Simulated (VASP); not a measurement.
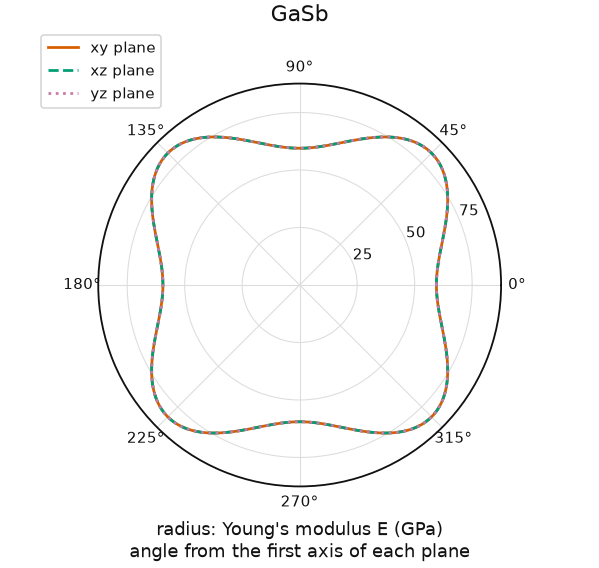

The figure shows the Young's modulus as a function of direction in the xy, xz and yz planes for GaSb, space group F-43m (No. 216).

Structure:
```xyz
2
Lattice="0.0000 3.0286 3.0286 3.0286 0.0000 3.0286 3.0286 3.0286 0.0000" Properties=species:S:1:pos:R:3 pbc="T T T"
Sb    4.5429    4.5429    4.5429
Ga    0.0000    0.0000    0.0000
```

Method: plane-wave DFT, no spin polarisation; elastic constants in Voigt order on the axes of the given cell (VASP 6.6.1). Level: LDA.

```
       setting                                 value
        k mesh                                 6×6×6
   occupations                           Fermi–Dirac
smearing width                               0.05 eV
    potentials  VASP PAW LDA potentials, recommended
   wave cutoff                                600 eV
       read at                          relaxed cell
```

The cell shown is the relaxed one, at which the result was read.

> How anisotropic is Young's modulus?

Over all directions E runs from 59 to 92 GPa, a ratio of 1.55.

> What is E along the Cartesian axes and along their diagonal?

E is 59 GPa along x, y and z alike, and 92 GPa along the body diagonal x + y + z.

The LDA elastic-constant run behind this (2 atoms in its input) needed 7.6 min on one MPI rank of Intel Xeon Platinum 8488C (Sapphire Rapids). Command: `mpirun -np 1 vasp_std > vasp.out`. The host was shared with other jobs.
